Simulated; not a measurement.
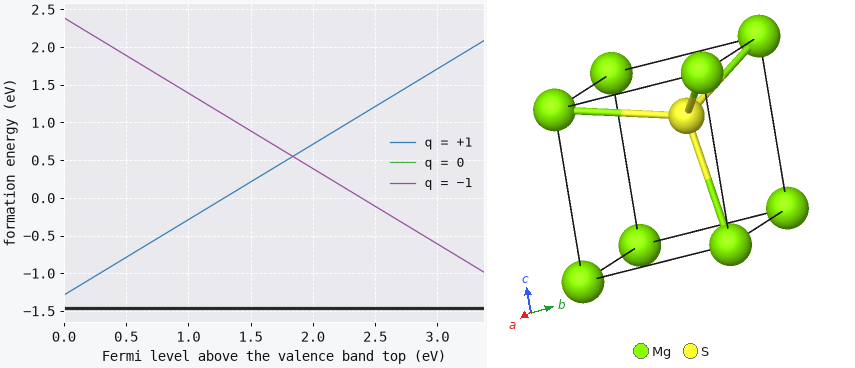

Plotted: formation energy of each charge state against the Fermi level for substitution (removed S, added O) in MgS. The thick line follows the lowest charge state; the axis spans the host's computed gap. The cell is drawn beside the plot.

Cell as given: a = 4.029 Å, b = 4.029 Å, c = 4.029 Å, α = 60.00°, β = 60.00°, γ = 60.00°; 2 atoms.

Calculation: charge states of a point defect in a periodic supercell, each relaxed, energies over the elements' standard states with the Fermi level at the host's valence band top, point-charge and potential alignment terms added, no band filling term, levels over that top; plane waves with PAW datasets; energies extrapolated to zero smearing. Level: PBE, allowed.

host atoms in supercell 32; wave cutoff 420 eV; k mesh 2×2×2; occupations Gaussian; smearing width 0.01 eV; k shift (0.5, 0.5, 0.5) (mesh steps); start displacement 0 Å; defect kind substitution; removed element S; added element O; defect place (0.75, 0.75, 0.75) (fraction of the host cell vector); host gap 3.374 eV; static dielectric xx yy zz (6.72, 6.72, 6.72).

> At which Fermi levels does the stable charge change?

Of the charges run, 0 is the lowest at every Fermi level in the gap, so no transition level between them lies inside it.

> Which charge is stable in p-type, intrinsic and n-type conditions?

Of the charges run, the lowest is 0 at the valence band top, 0 at mid-gap and 0 at the conduction band bottom, 3.37 eV higher.

> What is the formation energy at mid-gap?

With the Fermi level at mid-gap the formation energy is −1.5 eV against the elements' standard states.

Keep in mind: charged cell in a neutralising background; coarse k mesh; fractional moment from partly filled bands; narrow smearing for a metal; potential alignment in doubt; small supercell; symmetry that the supercell leaves at the site kept.

Wall time of the runs with 32 atoms in the input: PBE single point, 11 s; PBE relaxation (3 runs), 76 s to 1.7 min each. They ran on 4 threads of Arm Neoverse V1. Launch command: `dft run input.yaml --threads 4 --pin off --max-ram 6144MiB --backend cpu --events-out ev --progress --plain --runs-dir out`. Each time covers all that its run computed. The machines were shared, so the times are rough. The program was a development build.
